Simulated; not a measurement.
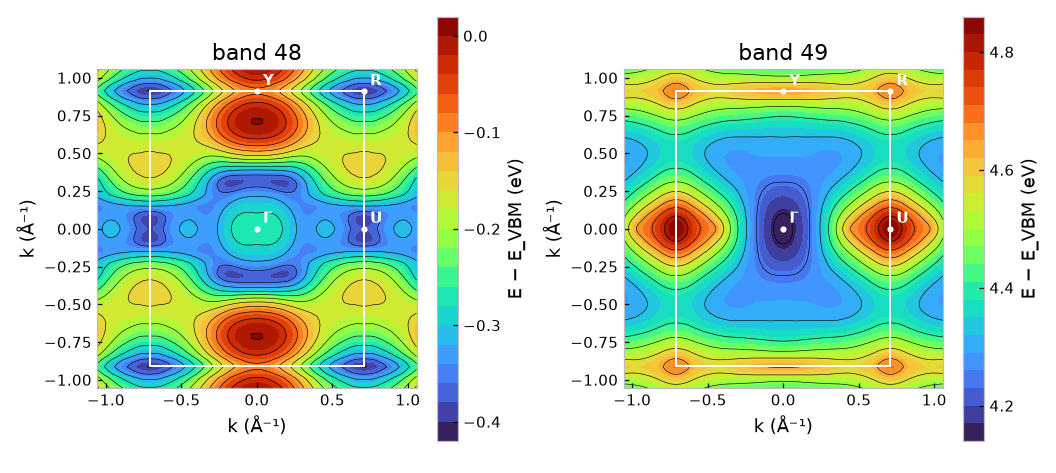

Two bands of ZrO$_{2}$ (Pnma) over the plane through Γ, U and Y: the highest mostly filled and the lowest mostly empty one.

Level of theory: DFT PBE, scalar-relativistic, plane waves, PAW; levels and slopes on a dense k mesh at the converged density. No spin polarisation. Mesh 12×24×16, interpolated with the band slopes. The geometry was not relaxed (residual pressure 3 GPa). The cell comes from a database of computed structures, not from a measurement.

Q: Give both levels and their distance at the named points.

A:
| point | lower band (eV) | upper band (eV) | distance (eV) |
| --- | --- | --- | --- |
| Γ | −0.27 | 4.15 | 4.41 |
| U | −0.38 | 4.86 | 5.24 |
| Y | −0.09 | 4.65 | 4.74 |
| R | −0.41 | 4.69 | 5.09 |

Q: Where are the band edges of the whole zone?

A: The valence band has two equivalent maxima on the Y–Γ line, principal masses 1.34, 3.25 and 4.39 mₑ; the conduction band has one minimum at Γ, principal masses 1.10, 1.50 and 2.99 mₑ. The gap is indirect, 4.14 eV at this level of theory, which underestimates gaps and can reorder valleys that lie close.

Spin-orbit coupling, left out here, can change the gap, its kind, the place of the band edges and the masses, since the compound holds Zr.

Timing: the run behind this (12 atoms in its input) took 3.7 min (wall time) on 4 threads of Arm Neoverse N1, with a peak memory of 2.7 GiB. Command: `dft run input.yaml --threads 4 --pin off --max-ram 9216MiB --backend cpu --events-out ev --progress --plain --runs-dir out`. The host was shared, and the program was a development build.
